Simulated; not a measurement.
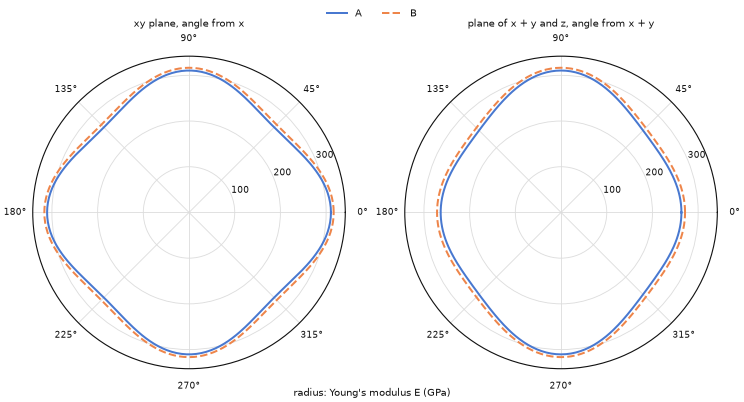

The figure compares two calculations of the directional Young's modulus. The first is for ZrOs, space group Pm-3m (No. 221).

The given structure:
```
CELL_PARAMETERS angstrom
3.23743 0.00000 0.00000
0.00000 3.23743 0.00000
0.00000 0.00000 3.23743
ATOMIC_POSITIONS crystal
Zr 0.50000 0.50000 0.50000
Os 0.00000 0.00000 0.00000
```

How it was computed, with an electronic-structure code: elastic stress-strain coefficients at zero temperature from small strains of the given cell, Voigt order xx yy zz yz xz xy, Cartesian axes of the cell vectors; plane waves with PAW datasets, Γ-centred k mesh. Level: PBEsol, no spin polarisation.

wave cutoff 420 eV; k mesh 14×14×14; occupations Fermi–Dirac; smearing width 0.15 eV; ions relaxed; strain amplitude 0.005.

In the second, the cell is expanded by 0.9 % in volume, to 17.11 Å³/atom.

Q: Which of A and B is the second calculation, and what did the change do?

A: A. The bulk modulus falls from 233.0 to 224.6 GPa (−3.6 %), the shear modulus falls from 108.1 to 105.4 GPa (−2.5 %), the least Young's modulus over all directions falls from 259.0 to 250.7 GPa (−3.2 %) and the largest falls from 316.6 to 310.5 GPa (−1.9 %). The shift of the bulk modulus amounts to a pressure derivative K′ = −d ln K/d ln V of 4.20.

For both, limits of the calculation: metal sensitive to the k mesh.

Of two timed runs behind this (PBEsol elastic-constant; inputs of 2 atoms), the shorter took 1.7 min of wall time and the longer 1.8 min, on one thread of Arm Neoverse V1. Launch command: `dft run input.yaml --threads 1 --pin off --max-ram 3072MiB --backend cpu --events-out ev --progress --plain --runs-dir out`. The hosts were shared, and the program was a development build.
